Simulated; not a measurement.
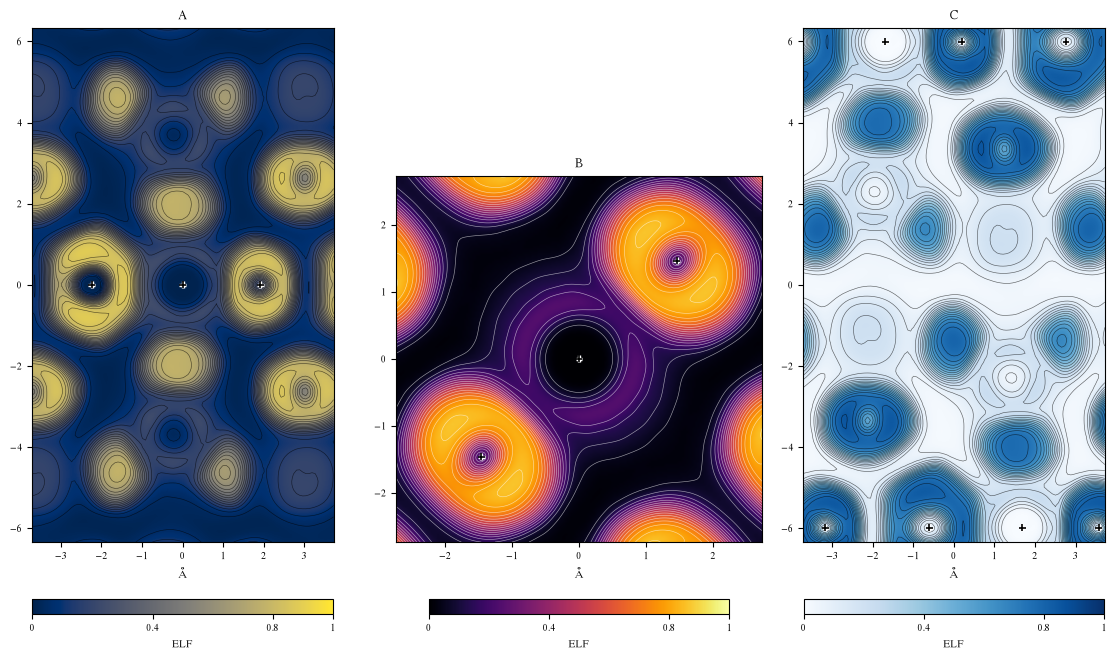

The electron localisation function of 3 systems, each on a plane through atoms (crosses mark nuclei in the plane).

Computed with DFT PBEsol, scalar-relativistic, plane waves, PAW.

System 1: Sn8SeO15 (cell with a defect), the (101) plane of the calculation cell. 

```
CELL_PARAMETERS angstrom
4.76844 4.76844 0.00000
4.76844 -4.76844 0.00000
-4.76844 0.00000 -6.42479
ATOMIC_POSITIONS crystal
Sn 0.62500 0.17058 0.25000
Sn 0.37506 0.86302 0.75012
Sn 0.12500 0.62518 0.25000
Sn 0.87494 0.36290 0.74988
Sn 0.24672 0.25282 0.49344
Sn 0.00328 0.00938 0.00656
Sn 0.76550 0.73630 0.53100
Sn 0.48450 0.45530 0.96900
Se 0.62500 0.83070 0.25000
O 0.37436 0.56086 0.74872
O 0.12500 0.32038 0.25000
O 0.87564 0.06213 0.75128
O 0.62500 0.45007 0.25000
O 0.36092 0.15551 0.72184
O 0.12500 0.93043 0.25000
O 0.88908 0.68368 0.77816
O 0.55840 0.28210 0.50681
O 0.30158 0.02529 0.99319
O 0.05984 0.73115 0.50431
O 0.80553 0.47684 0.99569
O 0.94842 0.28210 0.50681
O 0.69160 0.02529 0.99319
O 0.44447 0.73115 0.50431
O 0.19016 0.47684 0.99569
```

System 2: Sn8SO15 (cell with a defect), the (101) plane of the calculation cell. 

System 3: SnO2, the (001) plane of the conventional cell. Space group P4₂/mnm; a structure from a database of computed crystals, not necessarily the ambient phase.

**Which map belongs to which system?**

Panel A is system 2, Sn8SO15: the plane holds Sn, S and O. Sn–O (1.91 Å): the ELF peaks at about 0.80 in the valence shell of O, 0.6 Å from its nucleus, and is about 0.30 at the midpoint; no shared electron pair shows on this line. Panel B is system 3, SnO2: the plane holds Sn and O. Sn–O (2.07 Å): the ELF peaks at about 0.80 in the valence shell of O, 0.6 Å from its nucleus, and is about 0.25 at the midpoint; no localised pair shows between them. Panel C is system 1, Sn8SeO15: the plane holds Sn, Se and O. Sn–O (1.88 Å): the ELF peaks at about 0.80 in the valence shell of O, 0.6 Å from its nucleus, and is about 0.30 at the midpoint: no shared electron pair shows on this line.

Wall-clock times: PBEsol cell relaxation (6 atoms), 3.1 s; PBEsol relaxation (2 runs, 24 atoms), 25 to 34 s each. They ran on 8 threads of AMD EPYC 9B14 (Zen 4). Launch command: `dft run input.yaml --threads 8 --pin off --max-ram 16384MiB --backend cpu --events-out ev --progress --plain --runs-dir out`. Each time covers all that its run computed. The hosts were shared, so the times are rough. The program was a development build.
